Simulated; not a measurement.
## WN2: a changed input and its effect

System: WN2 (R-3m, 3 atoms in the cell).
Method of the first run: DFT, PBE, dispersion d3bj, plane waves, PAW, no spin polarisation.

The structure derives from an entry of the Crystallography Open Database. Text and figures count atoms from 1; the logs count them from 0 in places.

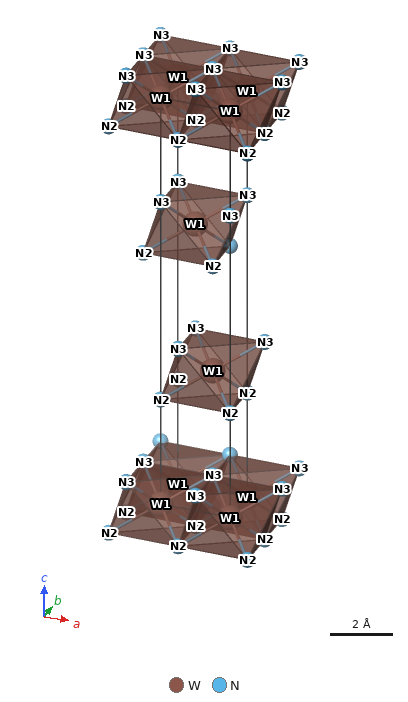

The structure (polyhedral view of the cell 3 times as large as that of the calculation, set on its symmetry axes, seen slightly off an axis; polyhedra are completed across the faces of the cell; atoms are numbered from 1 in the order of the input).

## Input file, the first run
```yaml
crystal:
  lattice:
    - [1.4981666545, 0.8649669213, 4.5438879153]
    - [-1.4981666545, 0.8649669213, 4.5438879153]
    - [0.0, -1.7299338426, 4.5438879153]
  atoms:
    - { symbol: W, position: [0.0, 0.0, 0.0] }
    - { symbol: "N", position: [0.257015242, 0.257015242, 0.257015242] }
    - { symbol: "N", position: [0.742984758, 0.742984758, 0.742984758] }
basis:
  ecutwfc: 420
kpoints:
  mp_grid: { grid: [18, 18, 18] }
hamiltonian:
  xc: pbe
  dispersion: d3bj
scf:
  occupations: { method: gaussian, width: 0.01 }
output:
  forces: true
  eigenvalues: true
  stress: true
```

Command:
```bash
dft run input.yaml --threads 1 --pin off --max-ram 3072MiB --backend cpu --events-out ev --progress --plain --runs-dir out
```

Hardware: 1 thread of Intel Xeon @ 2.50GHz (Skylake/Cascade Lake), 189 GiB of memory available, shared host.

## Output, shortened to warnings, some set-up lines, iterations and results (the first run)
```
Basis set: ecut = 420 eV, 663 PW (Γ), FFT grids on a1−a3, a2−a3, a3, exchange–correlation on 48×48×72 points (8 copies of the dense FFT grid, shifted against one another)
Symmetry: 12 space group operations
k-points: 580 of 5832
Initial density: superposition of atomic densities (neutral atoms: chi_scale 0, normalization atom), corrected by the library's trained network
[...]
SCF iter   1: F=—  HF=-11153.145407 eV  |F-HF|=—  |Δ(HF+E_count)|=         —  Δρ=1.15e-2  dr2=4.95e-2  ethr=1.77e-3  ⟨swp⟩=6.0  Hψ=52605  notcnv=0
SCF iter   2: F=—  HF=-11153.151890 eV  |F-HF|=—  |Δ(HF+E_count)|=   6.48e-3  Δρ=1.40e-2  dr2=9.54e-2  ethr=2.06e-4  ⟨swp⟩=3.0  Hψ=20970  notcnv=0
SCF iter   3: F=—  HF=-11153.136448 eV  |F-HF|=—  |Δ(HF+E_count)|=   1.54e-2  Δρ=4.10e-3  dr2=1.75e-3  ethr=2.06e-4  ⟨swp⟩=2.0  Hψ=14551  notcnv=0
SCF iter   4: F=—  HF=-11153.136567 eV  |F-HF|=—  |Δ(HF+E_count)|=   1.19e-4  Δρ=1.10e-3  dr2=1.76e-4  ethr=7.29e-6  ⟨swp⟩=2.1  Hψ=15665  notcnv=0
SCF iter   5: F=—  HF=-11153.136619 eV  |F-HF|=—  |Δ(HF+E_count)|=   5.23e-5  Δρ=1.73e-4  dr2=4.40e-6  ethr=7.33e-7  ⟨swp⟩=2.3  Hψ=13940  notcnv=0
SCF iter   6: F=—  HF=-11153.136625 eV  |F-HF|=—  |Δ(HF+E_count)|=   5.53e-6  Δρ=2.34e-5  dr2=9.16e-8  ethr=4.17e-10  ⟨swp⟩=5.9  Hψ=55438  notcnv=0
SCF iter   7: F=-11153.136625 eV  HF=-11153.136625 eV  |F-HF|=8.71e-9  |Δ(HF+E_count)|=   1.03e-7  Δρ=6.43e-6  dr2=1.16e-8  ethr=3.82e-10  ⟨swp⟩=3.0  Hψ=38202  notcnv=0
SCF 1 converged in 7 iterations: F = -11153.136625 eV  dr2 = 1.16e-8
SCF converged after 7 iterations
Free energy (F): -11153.136625 eV
Harris-Foulkes:  -11153.136625 eV  (|F-HF|=8.71e-9)
Internal energy: -11153.136611 eV  (E = F + TS)
E sigma→0 (E₀):  -11153.136618 eV
Entropy (-TS):   -0.000014 eV (-0.005 meV/atom)
Fermi energy:    12.433234 eV
--- Per-component energies (eV) ---
  E_band       = -193.268765
  E_kinetic    = 708.645560
  E_local      = -1597.045597  (includes V_loc(G=0)·N_el)
  E_nonlocal   = 89.940931
  E_hartree    = 578.240304
  E_xc         = -386.104813
  E_vxc        = -390.017620  (∫ρ·V_xc dr)
  E_paw        = -8815.458033  (= ΣΔE_a)
  E_vpaw       = -161.269668  (= ΣTr[D̂ρ^β])
  E_aug_tail   = 0.000114  (compensation charges beyond the density's cutoff)
  E_ewald      = -1730.545053
  E_disp       = -0.810024  (pairwise vdW)
  E_smearing   = -0.000014  (= −TS)
  E_closure    = 0.000000  (closes the sum)
  Σ components = -11153.136625   (vs F -11153.136625, Δ=0.00e0)
--- Forces (eV/Å), atoms counted from 1 ---
  atom   1  W     -0.00000000     0.00000000    -0.00000000
  atom   2  N      0.00000000    -0.00000000    -0.00033915
  atom   3  N      0.00000000     0.00000000     0.00033915
  max |Σ_I F_I| component: 1.05e-30 eV/Å
--- Stress (GPa, compression-positive) ---
        2.999911       0.000000       0.000000
        0.000000       2.999911       0.000000
        0.000000       0.000000       3.008098
  P = ⅓ Tr σ = 3.0026 GPa (30.026 kbar)
```

For the second run the input was changed thus:
```diff
-    - [1.4981666545, 0.8649669213, 4.5438879153]
-    - [-1.4981666545, 0.8649669213, 4.5438879153]
-    - [0.0, -1.7299338426, 4.5438879153]
+    - [1.4890866284, 0.8597245658, 4.3065743303]
+    - [-1.4890866284, 0.8597245658, 4.3065743303]
+    - [0.0, -1.7194491315, 4.3065743303]
-    - { symbol: "N", position: [0.257015242, 0.257015242, 0.257015242] }
-    - { symbol: "N", position: [0.742984758, 0.742984758, 0.742984758] }
+    - { symbol: "N", position: [0.2529077263, 0.2529077263, 0.2529077263] }
+    - { symbol: "N", position: [0.7470922737, 0.7470922737, 0.7470922737] }
+  precision: f64
+  eigensolver: { kind: davidson }
+accuracy: low
```

What does this change do to the results?

With the same functional and potentials, the second run lies 28.8 meV per atom higher (other lines of the input change too). The pressure goes from 3.00 to 9.99 GPa. The volume per atom goes from 11.78 to 11.03 Å³. The number of SCF iterations is the same. The plane waves at Γ go from 663 to 651.

## Output, shortened to warnings, some set-up lines, iterations and results (the second run)
```
Basis set: ecut = 420 eV, 651 PW (Γ), FFT grids on a1−a3, a2−a3, a3, exchange–correlation on 40×40×64 points (8 copies of the dense FFT grid, shifted against one another)
Symmetry: 12 space group operations
k-points: 580 of 5832
Initial density: superposition of atomic densities (neutral atoms: chi_scale 0, normalization atom), corrected by the library's trained network
[...]
SCF iter   1: F=—  HF=-11153.056058 eV  |F-HF|=—  |Δ(HF+E_count)|=         —  Δρ=1.21e-2  dr2=4.52e-2  ethr=1.77e-3  ⟨swp⟩=5.7  Hψ=37221  notcnv=0
SCF iter   2: F=—  HF=-11153.066351 eV  |F-HF|=—  |Δ(HF+E_count)|=   1.03e-2  Δρ=1.46e-2  dr2=9.53e-2  ethr=1.88e-4  ⟨swp⟩=4.1  Hψ=26334  notcnv=0  defer=28
SCF iter   3: F=—  HF=-11153.050565 eV  |F-HF|=—  |Δ(HF+E_count)|=   1.58e-2  Δρ=4.05e-3  dr2=4.98e-3  ethr=1.88e-4  ⟨swp⟩=3.0  Hψ=20877  notcnv=0  defer=5
SCF iter   4: F=—  HF=-11153.050360 eV  |F-HF|=—  |Δ(HF+E_count)|=   2.05e-4  Δρ=8.84e-4  dr2=3.10e-4  ethr=1.27e-6  ⟨swp⟩=2.2  Hψ=39864  notcnv=0  defer=17
SCF iter   5: F=—  HF=-11153.050321 eV  |F-HF|=—  |Δ(HF+E_count)|=   3.96e-5  Δρ=9.55e-5  dr2=2.51e-6  ethr=1.27e-6  ⟨swp⟩=2.6  Hψ=17000  notcnv=0  defer=102
SCF iter   6: F=—  HF=-11153.050301 eV  |F-HF|=—  |Δ(HF+E_count)|=   1.97e-5  Δρ=3.41e-5  dr2=4.36e-7  ethr=1.04e-8  ⟨swp⟩=4.0  Hψ=23908  notcnv=0  defer=7
SCF iter   7: F=-11153.050301 eV  HF=-11153.050301 eV  |F-HF|=2.98e-9  |Δ(HF+E_count)|=   6.23e-8  Δρ=9.00e-6  dr2=2.48e-8  ethr=1.82e-9  ⟨swp⟩=2.0  Hψ=16326  notcnv=0  …
SCF 1 converged in 7 iterations: F = -11153.050301 eV  dr2 = 2.48e-8
  Residual-converged pass: ⟨swp⟩=3.8  Hψ=22621  notcnv=0  max |occ|·‖R‖ = 6.6e-6 eV (tolerance 6.7e-6 eV)  dr2=1.99e-8  dr2_onsite=9.85e-10  max |Δocc| = 2.1e-9
SCF converged after 7 iterations
Free energy (F): -11153.050301 eV
Harris-Foulkes:  -11153.050301 eV  (|F-HF|=2.98e-9)
Internal energy: -11153.050266 eV  (E = F + TS)
E sigma→0 (E₀):  -11153.050284 eV
Entropy (-TS):   -0.000035 eV (-0.012 meV/atom)
Fermi energy:    13.787750 eV
--- Per-component energies (eV) ---
  E_band       = -163.399793
  E_kinetic    = 711.052888
  E_local      = -1429.768393  (includes V_loc(G=0)·N_el)
  E_nonlocal   = 90.275850
  E_hartree    = 508.799791
  E_xc         = -386.840043
  E_vxc        = -391.017246  (∫ρ·V_xc dr)
  E_paw        = -8815.691921  (= ΣΔE_a)
  E_vpaw       = -161.538911  (= ΣTr[D̂ρ^β])
  E_aug_tail   = 0.000100  (compensation charges beyond the density's cutoff)
  E_ewald      = -1830.006666
  E_disp       = -0.871872  (pairwise vdW)
  E_smearing   = -0.000035  (= −TS)
  E_closure    = -0.000000  (closes the sum)
  Σ components = -11153.050301   (vs F -11153.050301, Δ=0.00e0)
--- Forces (eV/Å), atoms counted from 1 ---
  atom   1  W      0.00000000     0.00000000     0.00000000
  atom   2  N      0.00000000     0.00000000     0.00045300
  atom   3  N      0.00000000    -0.00000000    -0.00045300
  max |Σ_I F_I| component: 5.42e-20 eV/Å
--- Stress (GPa, compression-positive) ---
        9.991366       0.000000       0.000000
        0.000000       9.991366      -0.000000
        0.000000      -0.000000       9.990492
  P = ⅓ Tr σ = 9.9911 GPa (99.911 kbar)
```

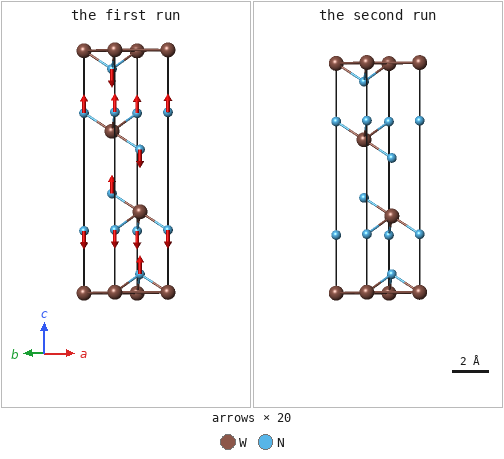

The two input geometries at one scale (ball-and-stick view of the cell 3 times as large as that of the calculation, set on its symmetry axes, seen at an oblique angle). The red arrows on the first give the shifts of the atoms relative to the cell, with their mean removed, magnified 20 times. The largest moves relative to the cell, 0.053 Å, are those of N atoms. W stays in place. (The mean shift of all atoms is removed.) Cell: a = b 2.996 → 2.978 Å (−0.6 %), c 13.632 → 12.920 Å (−5.2 %). Volume −6.4 %. Among the contacts that change: W–W 2.996 → 2.978 Å, N–W 2.019 → 2.009 Å.

## The two runs side by side

| quantity | the first run | the second run |
| --- | --- | --- |
| outcome | converged | converged |
| free energy per atom (eV) | −3717.7122 | −3717.6834 |
| gap on the mesh (eV) | 0.00 | 0.00 |
| pressure (GPa) | 3.00 | 9.99 |
| volume per atom (Å³) | 11.78 | 11.03 |
| largest force (eV/Å) | 0.000 | 0.000 |
| SCF iterations | 7 | 7 |
| irreducible k-points | 580 | 580 |
| plane waves at Γ | 663 | 651 |
| wall time (shared host) | 40 s | 44 s |

For both runs: Spin–orbit coupling is left out, which matters for W. For the second run: These settings are looser than, or depart from, a standard set-up, so the numbers are not reference values for this system. The input asks for low accuracy.
